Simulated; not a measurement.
## Run report: TaN, geometry relaxation (part 1 of 2)

TaN (P6/mmm, 6 atoms in the cell), computed with DFT PBEsol, scalar-relativistic, plane waves, PAW, no spin polarisation.

The structure derives from an entry of the Crystallography Open Database. It belongs to a series of runs on one base structure; here: relaxed at -3 GPa. Figures and captions count atoms from 1; the log counts them from 0 in places.

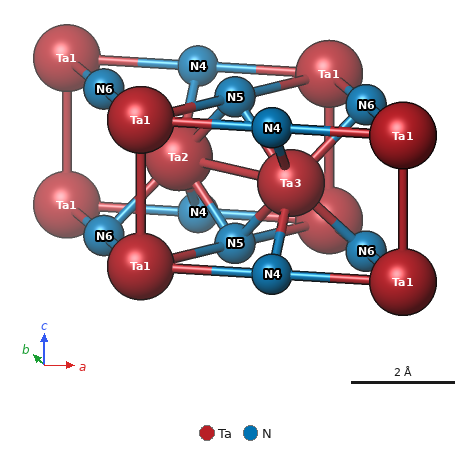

Figure 1. The input geometry (ball-and-stick view of the cell of the calculation, seen slightly off an axis; atoms are numbered from 1 in the order of the input). An atom can appear more than once, as a periodic image.

### Key numbers

- outcome: converged
- space group (tolerance 0.01 Å): P6/mmm (191)
- electrons treated: 54
- free energy: −30560.2574 eV
- Fermi energy: 19.184 eV
- gap on the k-point mesh: none (metallic)
- pressure: −3.00 GPa
- final volume: 68.83 Å³
- largest force (length of the vector) at the end: under 0.001 eV/Å
- final cell: a = 5.228 Å, b = 5.228 Å, c = 2.908 Å, α = 90.00°, β = 90.00°, γ = 120.00°
- hardware: 1 thread of Intel Xeon @ 2.50GHz (Skylake/Cascade Lake), 189 GiB of memory available, shared host
- wall time: 3.9 min
- peak memory: 0.54 GiB

### Notes

Spin–orbit coupling is left out, which matters for Ta.

### The input
```yaml
crystal:
  lattice:
    - [5.2544427181, 0.0, 0.0]
    - [-2.6272213591, 4.5504808766, 0.0]
    - [0.0, 0.0, 2.9311184485]
  atoms:
    - { symbol: Ta, position: [0.0, 0.0, 0.0] }
    - { symbol: Ta, position: [0.3333333333, 0.6666666667, 0.5] }
    - { symbol: Ta, position: [0.6666666667, 0.3333333333, 0.5] }
    - { symbol: "N", position: [0.5, 0.0, 0.0] }
    - { symbol: "N", position: [0.5, 0.5, 0.0] }
    - { symbol: "N", position: [0.0, 0.5, 0.0] }
basis:
  ecutwfc: 420
kpoints:
  mp_grid: { grid: [12, 12, 12] }
hamiltonian:
  xc: pbesol
scf:
  occupations: { method: gaussian, width: 0.1 }
output:
  forces: true
  stress: true
  eigenvalues: true
relax:
  adjacent_minimum: "off"
  f_tol: 0.008
  max_steps: 50
  cell: { stress_tol: 0.08, p_target: -3.0 }
```

Launch command:
```bash
dft run input.yaml --threads 1 --pin off --max-ram 2560MiB --backend cpu --events-out ev --progress --plain --runs-dir out
```

### The program's output
```
Engine: dft, x86_64-unknown-linux-gnu
Pseudopotentials: kind: paw
Pseudopotential: Ta, paw, valence charge 13, recommended cutoff 420 eV (normal), Ta.paw
Pseudopotential: N, paw, valence charge 5, recommended cutoff 420 eV (normal), N.paw
Functional definition: PBEsol
  exchange = pbesol_x
  correlation = pbesol_c
Crystal: 6 atoms, lattice volume = 70.084 Å³
Basis set: ecut = 420 eV, 1347 PW (Γ), exchange–correlation on 72×72×40 points (8 copies of the dense FFT grid, shifted against one another)
Bands: 33, of which v1, the nominal top of the filled ones, is band 27 counted from 1 (26 counted from 0)
Symmetry: 24 space group operations
Space group: P6/mmm (ITA 191), of the structure as read, at distance tolerance 4.1e-5 Å
k-points: 133 of 1728
Non-local potential: Ta, projectors of the file, l = 0: 3, l = 1: 2, l = 2: 2, l = 3: 1
Non-local potential: N, projectors of the file, l = 0: 2, l = 1: 2, l = 2: 1
PAW form: soft (Blöchl's): semilocal exchange-correlation on the pseudo side does not see the compensation charge
PAW frozen core: Ta, regenerated for the run's functional, and the local potential with it (the file was generated under x = pbe(κ = 0.804, μ = 0.2195149727645171), c = pbe(β = 0.06672455060314922))
PAW frozen core: N, regenerated for the run's functional, and the local potential with it (the file was generated under x = pbe(κ = 0.804, μ = 0.2195149727645171), c = pbe(β = 0.06672455060314922))
PAW one-centre angular grid: Ta, 590 points (default); XC on 64 Gauss nodes
PAW one-centre angular grid: N, 110 points (default); XC on 64 Gauss nodes
Initial density: superposition of atomic densities (neutral atoms: chi_scale 0, normalization atom), corrected by the library's trained network
Initial wavefunctions: pseudopotential atomic-orbital guess
Functional: x = pbesol(κ = 0.804, μ = 0.12345679012345678), c = pbesol(β = 0.046)
SCF iter   1: F=—  HF=-30560.234413 eV  |F-HF|=—  |Δ(HF+E_count)|=         —  Δρ=1.15e-2  dr2=1.36e-1  ethr=1.77e-3  ⟨swp⟩=5.1  Hψ=17811  notcnv=0
preconditioner: auto → Kerker (q_TF=auto, 2.612 Å⁻¹)  [metal: Δε(μ)=0.033 eV  Ē_g=9.040 eV  σ=0.100 eV  W_gap=0.18  n_scr=26 (ndim 8)  ℏωp=24.3 eV  f_vac=0.000  D(μ)=0.68/eV (n_scr^D=0)]
SCF iter   2: F=—  HF=-30560.213325 eV  |F-HF|=—  |Δ(HF+E_count)|=   2.11e-2  Δρ=3.95e-3  dr2=1.25e-2  ethr=2.52e-4  ⟨swp⟩=1.3  Hψ=5555  notcnv=0  defer=10
SCF iter   3: F=—  HF=-30560.211076 eV  |F-HF|=—  |Δ(HF+E_count)|=   2.25e-3  Δρ=1.88e-3  dr2=2.69e-3  ethr=2.31e-5  ⟨swp⟩=2.3  Hψ=5179  notcnv=0  defer=10
SCF iter   4: F=—  HF=-30560.210440 eV  |F-HF|=—  |Δ(HF+E_count)|=   6.37e-4  Δρ=4.79e-4  dr2=1.57e-4  ethr=4.99e-6  ⟨swp⟩=2.0  Hψ=5871  notcnv=0  defer=10
SCF iter   5: F=—  HF=-30560.210401 eV  |F-HF|=—  |Δ(HF+E_count)|=   3.88e-5  Δρ=1.34e-4  dr2=8.14e-6  ethr=2.90e-7  ⟨swp⟩=2.0  Hψ=6171  notcnv=0  defer=10
SCF iter   6: F=—  HF=-30560.210432 eV  |F-HF|=—  |Δ(HF+E_count)|=   3.08e-5  Δρ=2.00e-5  dr2=3.24e-7  ethr=1.51e-8  ⟨swp⟩=2.8  Hψ=7642  notcnv=0  defer=15
SCF iter   7: F=-30560.210432 eV  HF=-30560.210432 eV  |F-HF|=2.06e-9  |Δ(HF+E_count)|=   3.21e-8  Δρ=2.83e-6  dr2=4.88e-9  ethr=1.85e-10  ⟨swp⟩=9.6  Hψ=17837  notcnv=0
SCF 1 converged in 7 iterations: F = -30560.210432 eV  dr2 = 4.88e-9
  greatest PAW one-centre occupation: 1.000 electrons in one spin orbital (limit 2), on the Ta atom at site 2 (counted from 0), in its partial waves of l = 0
relax step   1: F+E_penalty+E_count = -30560.21043160 eV  Δ(F+E_penalty+E_count) = +0.000e0 eV  max|allowed force component| = 4.472e-17 eV/Å  Δτ_max = 0.0000 Å  P = -8.570 GPa  Ω = 70.084 Å³  (7 SCF iters, dr2 threshold 1.00e-7 eV, accepted)
Crystal: 6 atoms, lattice volume = 68.338 Å³
Basis set: ecut = 420 eV, 1287 PW (Γ), exchange–correlation on 72×72×40 points (8 copies of the dense FFT grid, shifted against one another)
Initial density: handed on by an earlier stage of this run
Initial wavefunctions: those handed on with the density
iter 1 solved again at ethr=2.06e-5 eV; its pass at ethr=3.10e-3 eV (dr2=1.11e-2 eV) is discarded
SCF iter   1: F=—  HF=-30560.270456 eV  |F-HF|=—  |Δ(HF+E_count)|=         —  Δρ=4.33e-3  dr2=1.20e-2  ethr=2.06e-5  ⟨swp⟩=1.4  Hψ=23202  notcnv=0
preconditioner: auto → Kerker (q_TF=auto, 2.623 Å⁻¹)  [metal: Δε(μ)=0.024 eV  Ē_g=9.298 eV  σ=0.100 eV  W_gap=0.13  n_scr=26 (ndim 8)  ℏωp=24.6 eV  f_vac=0.000  D(μ)=0.65/eV (n_scr^D=0)]
SCF iter   2: F=—  HF=-30560.267771 eV  |F-HF|=—  |Δ(HF+E_count)|=   2.69e-3  Δρ=1.32e-3  dr2=1.10e-3  ethr=2.06e-5  ⟨swp⟩=2.0  Hψ=6187  notcnv=0
SCF iter   3: F=—  HF=-30560.267535 eV  |F-HF|=—  |Δ(HF+E_count)|=   2.35e-4  Δρ=6.71e-4  dr2=3.12e-4  ethr=2.03e-6  ⟨swp⟩=1.6  Hψ=5058  notcnv=0
SCF iter   4: F=—  HF=-30560.267472 eV  |F-HF|=—  |Δ(HF+E_count)|=   6.33e-5  Δρ=9.26e-5  dr2=4.44e-6  ethr=5.79e-7  ⟨swp⟩=2.9  Hψ=8003  notcnv=0
SCF iter   5: F=-30560.267472 eV  HF=-30560.267472 eV  |F-HF|=1.72e-7  |Δ(HF+E_count)|=   1.53e-7  Δρ=1.62e-5  dr2=2.35e-7  ethr=1.11e-9  ⟨swp⟩=7.4  Hψ=19455  notcnv=0
SCF 2 converged in 5 iterations: F = -30560.267472 eV  dr2 = 2.35e-7
relax step   2: F+E_penalty+E_count = -30560.26747152 eV  Δ(F+E_penalty+E_count) = -5.704e-2 eV  max|allowed force component| = 1.696e-17 eV/Å  Δτ_max = 0.0000 Å  P = -0.598 GPa  Ω = 68.338 Å³  energy of the carried Pulay correction = +5.017e-3 eV  (5 SCF iters, dr2 threshold 6.00e-7 eV, accepted)
Crystal: 6 atoms, lattice volume = 68.874 Å³
Basis set: ecut = 420 eV, 1299 PW (Γ), exchange–correlation on 72×72×40 points (8 copies of the dense FFT grid, shifted against one another)
iter 1 solved again at ethr=2.35e-6 eV; its pass at ethr=3.10e-3 eV (dr2=1.27e-3 eV) is discarded
SCF iter   1: F=—  HF=-30560.259998 eV  |F-HF|=—  |Δ(HF+E_count)|=         —  Δρ=1.33e-3  dr2=1.16e-3  ethr=2.35e-6  ⟨swp⟩=2.0  Hψ=22015  notcnv=0
preconditioner: auto → Kerker (q_TF=auto, 2.620 Å⁻¹)  [metal: Δε(μ)=0.035 eV  Ē_g=9.216 eV  σ=0.100 eV  W_gap=0.19  n_scr=26 (ndim 8)  ℏωp=24.5 eV  f_vac=0.000  D(μ)=0.65/eV (n_scr^D=0)]
SCF iter   2: F=—  HF=-30560.259743 eV  |F-HF|=—  |Δ(HF+E_count)|=   2.55e-4  Δρ=3.84e-4  dr2=8.76e-5  ethr=2.14e-6  ⟨swp⟩=2.0  Hψ=6192  notcnv=0
SCF iter   3: F=—  HF=-30560.259767 eV  |F-HF|=—  |Δ(HF+E_count)|=   2.38e-5  Δρ=1.98e-4  dr2=2.54e-5  ethr=1.62e-7  ⟨swp⟩=1.8  Hψ=5330  notcnv=0
SCF iter   4: F=-30560.259758 eV  HF=-30560.259758 eV  |F-HF|=7.99e-8  |Δ(HF+E_count)|=   8.36e-6  Δρ=2.66e-5  dr2=3.89e-7  ethr=1.11e-9  ⟨swp⟩=5.3  Hψ=22222  notcnv=0
SCF 3 converged in 4 iterations: F = -30560.259758 eV  dr2 = 3.89e-7
relax step   3: F+E_penalty+E_count = -30560.25975825 eV  Δ(F+E_penalty+E_count) = +7.713e-3 eV  max|allowed force component| = 5.011e-17 eV/Å  Δτ_max = 0.0000 Å  P = -3.085 GPa  Ω = 68.874 Å³  energy of the carried Pulay correction = +3.460e-3 eV  (4 SCF iters, dr2 threshold 6.00e-7 eV, accepted)
Crystal: 6 atoms, lattice volume = 68.842 Å³
iter 1 solved again at ethr=1.51e-8 eV; its pass at ethr=3.10e-3 eV (dr2=8.13e-6 eV) is discarded
SCF iter   1: F=—  HF=-30560.260415 eV  |F-HF|=—  |Δ(HF+E_count)|=         —  Δρ=9.40e-5  dr2=8.86e-6  ethr=1.51e-8  ⟨swp⟩=3.1  Hψ=23105  notcnv=0
preconditioner: auto → Kerker (q_TF=auto, 2.620 Å⁻¹)  [metal: Δε(μ)=0.037 eV  Ē_g=9.224 eV  σ=0.100 eV  W_gap=0.20  n_scr=26 (ndim 8)  ℏωp=24.5 eV  f_vac=0.000  D(μ)=0.65/eV (n_scr^D=0)]
SCF iter   2: F=—  HF=-30560.260454 eV  |F-HF|=—  |Δ(HF+E_count)|=   3.86e-5  Δρ=4.59e-5  dr2=1.69e-6  ethr=1.51e-8  ⟨swp⟩=2.1  Hψ=5212  notcnv=0
SCF iter   3: F=—  HF=-30560.260454 eV  |F-HF|=—  |Δ(HF+E_count)|=   4.73e-7  Δρ=2.01e-5  dr2=3.32e-7  ethr=3.13e-9  ⟨swp⟩=2.1  Hψ=5494  notcnv=0
SCF iter   4: F=-30560.260453 eV  HF=-30560.260453 eV  |F-HF|=9.87e-9  |Δ(HF+E_count)|=   1.04e-7  Δρ=5.18e-6  dr2=1.78e-8  ethr=7.21e-11  ⟨swp⟩=3.1  Hψ=18405  notcnv=0
SCF 4 converged in 4 iterations: F = -30560.260453 eV  dr2 = 1.78e-8
relax step   4: F+E_penalty+E_count = -30560.26045342 eV  Δ(F+E_penalty+E_count) = -6.952e-4 eV  max|allowed force component| = 9.406e-17 eV/Å  Δτ_max = 0.0000 Å  P = -3.000 GPa  Ω = 68.842 Å³  energy of the carried Pulay correction = +3.555e-3 eV  (4 SCF iters, dr2 threshold 3.89e-8 eV, accepted)
Crystal: 6 atoms, lattice volume = 68.848 Å³
iter 1 solved again at ethr=1.82e-9 eV; its pass at ethr=3.10e-3 eV (dr2=9.83e-7 eV) is discarded
SCF iter   1: F=—  HF=-30560.260282 eV  |F-HF|=—  |Δ(HF+E_count)|=         —  Δρ=3.65e-5  dr2=1.24e-6  ethr=1.82e-9  ⟨swp⟩=3.0  Hψ=23780  notcnv=0
preconditioner: auto → Kerker (q_TF=auto, 2.620 Å⁻¹)  [metal: Δε(μ)=0.036 eV  Ē_g=9.223 eV  σ=0.100 eV  W_gap=0.20  n_scr=26 (ndim 8)  ℏωp=24.5 eV  f_vac=0.000  D(μ)=0.65/eV (n_scr^D=0)]
SCF iter   2: F=—  HF=-30560.260322 eV  |F-HF|=—  |Δ(HF+E_count)|=   4.02e-5  Δρ=1.93e-5  dr2=2.67e-7  ethr=1.82e-9  ⟨swp⟩=1.9  Hψ=4714  notcnv=0
SCF iter   3: F=—  HF=-30560.260322 eV  |F-HF|=—  |Δ(HF+E_count)|=   8.41e-8  Δρ=6.37e-6  dr2=3.46e-8  ethr=4.94e-10  ⟨swp⟩=2.3  Hψ=5810  notcnv=0
SCF iter   4: F=-30560.260322 eV  HF=-30560.260322 eV  |F-HF|=1.38e-9  |Δ(HF+E_count)|=   1.00e-8  Δρ=1.87e-6  dr2=2.21e-9  ethr=4.68e-11  ⟨swp⟩=4.2  Hψ=14183  notcnv=0
SCF 5 converged in 4 iterations: F = -30560.260322 eV  dr2 = 2.21e-9
relax step   5: F+E_penalty+E_count = -30560.26032204 eV  Δ(F+E_penalty+E_count) = +1.314e-4 eV  max|allowed force component| = 2.698e-17 eV/Å  Δτ_max = 0.0000 Å  P = -3.000 GPa  Ω = 68.848 Å³  energy of the carried Pulay correction = +3.535e-3 eV  (4 SCF iters, dr2 threshold 2.53e-8 eV, accepted)
Initial wavefunctions: pseudopotential atomic-orbital guess (no wavefunctions were taken with the density)
iter 1 solved again at ethr=1.04e-7 eV; its pass at ethr=3.10e-3 eV (dr2=5.59e-5 eV) is discarded
SCF iter   1: F=—  HF=-30560.257036 eV  |F-HF|=—  |Δ(HF+E_count)|=         —  Δρ=9.43e-5  dr2=9.36e-7  ethr=1.04e-7  ⟨swp⟩=3.1  Hψ=29062  notcnv=0
SCF iter   2: F=—  HF=-30560.257075 eV  |F-HF|=—  |Δ(HF+E_count)|=   3.92e-5  Δρ=4.82e-5  dr2=2.17e-7  ethr=1.73e-9  ⟨swp⟩=2.0  Hψ=6317  notcnv=0
SCF iter   3: F=—  HF=-30560.257075 eV  |F-HF|=—  |Δ(HF+E_count)|=   2.46e-7  Δρ=1.31e-5  dr2=1.53e-8  ethr=4.01e-10  ⟨swp⟩=2.4  Hψ=5762  notcnv=0
SCF iter   4: F=—  HF=-30560.257075 eV  |F-HF|=—  |Δ(HF+E_count)|=   1.85e-8  Δρ=7.24e-7  dr2=2.20e-10  ethr=2.83e-11  ⟨swp⟩=2.0  Hψ=6143  notcnv=0
SCF iter   5: F=-30560.257075 eV  HF=-30560.257075 eV  |F-HF|=0.00e0  |Δ(HF+E_count)|=    0.00e0  Δρ=1.43e-7  dr2=1.41e-11  ethr=1.00e-12  ⟨swp⟩=5.0  Hψ=15250  notcnv=0
SCF 6 converged in 5 iterations: F = -30560.257075 eV  dr2 = 1.41e-11
relax step   6: F+E_penalty+E_count = -30560.25707534 eV  Δ(F+E_penalty+E_count) = +3.247e-3 eV  max|allowed force component| = 6.630e-17 eV/Å  Δτ_max = 0.0000 Å  P = -3.077 GPa  Ω = 68.848 Å³  stress off target by 8.81e-2 GPa  SCF on the basis re-selected at this cell (its energy is not comparable with the rows above)  (5 SCF iters)
basis re-selected at this cell: Δ(F+E_penalty+E_count) = +3.247e-3 eV, ΔP = -0.077 GPa vs the last step (what re-selecting the basis moved, of the pressure what is left beyond the Pulay correction that the steps carried, after the strain that the cell walked since its last selection, with what the two solves' SCF thresholds leave and, on support functions, any second-order correction that the steps lacked; it is no measure of the basis error at this ecutwfc). This SCF's stress stands 8.81e-2 GPa from its target on what of the cell is left free (relax.cell.stress_tol is 8.00e-2 GPa) and its largest allowed force component is 6.63e-17 eV/Å (relax.f_tol is 8.00e-3 eV/Å): not within both, so this SCF does not close the relaxation
Crystal: 6 atoms, lattice volume = 68.831 Å³
iter 1 solved again at ethr=2.40e-9 eV; its pass at ethr=3.10e-3 eV (dr2=1.30e-6 eV) is discarded
SCF iter   1: F=—  HF=-30560.257422 eV  |F-HF|=—  |Δ(HF+E_count)|=         —  Δρ=4.17e-5  dr2=1.17e-6  ethr=2.40e-9  ⟨swp⟩=2.0  Hψ=21925  notcnv=0
preconditioner: auto → Kerker (q_TF=auto, 2.620 Å⁻¹)  [metal: Δε(μ)=0.035 eV  Ē_g=9.225 eV  σ=0.100 eV  W_gap=0.20  n_scr=26 (ndim 8)  ℏωp=24.5 eV  f_vac=0.000  D(μ)=0.65/eV (n_scr^D=0)]
SCF iter   2: F=—  HF=-30560.257463 eV  |F-HF|=—  |Δ(HF+E_count)|=   4.01e-5  Δρ=1.16e-5  dr2=7.45e-8  ethr=2.17e-9  ⟨swp⟩=2.0  Hψ=6200  notcnv=0
SCF iter   3: F=—  HF=-30560.257463 eV  |F-HF|=—  |Δ(HF+E_count)|=   1.33e-8  Δρ=5.98e-6  dr2=2.09e-8  ethr=3.59e-11  ⟨swp⟩=4.0  Hψ=14116  notcnv=0
SCF iter   4: F=-30560.257463 eV  HF=-30560.257463 eV  |F-HF|=4.73e-11  |Δ(HF+E_count)|=   6.27e-9  Δρ=7.37e-7  dr2=3.02e-10  ethr=3.59e-11  ⟨swp⟩=4.0  Hψ=14113  notcnv=0
SCF 7 converged in 4 iterations: F = -30560.257463 eV  dr2 = 3.02e-10
relax step   7: F+E_penalty+E_count = -30560.25746255 eV  Δ(F+E_penalty+E_count) = -3.872e-4 eV  max|allowed force component| = 1.836e-17 eV/Å  Δτ_max = 0.0000 Å  P = -3.000 GPa  Ω = 68.831 Å³  energy of the carried Pulay correction = +5.138e-5 eV  (4 SCF iters, dr2 threshold 1.94e-8 eV, accepted)
iter 1 solved again at ethr=9.47e-8 eV; its pass at ethr=3.10e-3 eV (dr2=5.11e-5 eV) is discarded
SCF iter   1: F=—  HF=-30560.257372 eV  |F-HF|=—  |Δ(HF+E_count)|=         —  Δρ=2.22e-6  dr2=1.41e-9  ethr=9.47e-8  ⟨swp⟩=3.1  Hψ=29151  notcnv=0
eigensolver tolerance schedule: the retry pair's looser diagonalisation over-reported the residual by 36231.16 of it (diagonalisation noise at an unbounded share of the residual, at the tolerance the schedule requests for it); recorded, not acted on — ethr = c·dr2/N_el stays at c = 1.0e-1
preconditioner: auto → Kerker (q_TF=auto, 2.620 Å⁻¹)  [metal: Δε(μ)=0.036 eV  Ē_g=9.225 eV  σ=0.100 eV  W_gap=0.20  n_scr=26 (ndim 8)  ℏωp=24.5 eV  f_vac=0.000  D(μ)=0.65/eV (n_scr^D=0)]
SCF iter   2: F=—  HF=-30560.257413 eV  |F-HF|=—  |Δ(HF+E_count)|=   4.09e-5  Δρ=1.04e-6  dr2=2.81e-10  ethr=2.61e-12  ⟨swp⟩=3.9  Hψ=12113  notcnv=0
SCF iter   3: F=-30560.257413 eV  HF=-30560.257413 eV  |F-HF|=7.28e-12  |Δ(HF+E_count)|=  1.46e-11  Δρ=5.49e-7  dr2=7.08e-11  ethr=1.00e-12  ⟨swp⟩=5.9  Hψ=16085  notcnv=0
SCF 8 converged in 3 iterations: F = -30560.257413 eV  dr2 = 7.08e-11
relax step   8: F+E_penalty+E_count = -30560.25741284 eV  Δ(F+E_penalty+E_count) = +4.971e-5 eV  max|allowed force component| = 5.320e-17 eV/Å  Δτ_max = 0.0000 Å  P = -3.001 GPa  Ω = 68.831 Å³  stress off target by 8.58e-4 GPa  SCF on the basis re-selected at this cell (its energy is not comparable with the rows above)  (3 SCF iters)
```
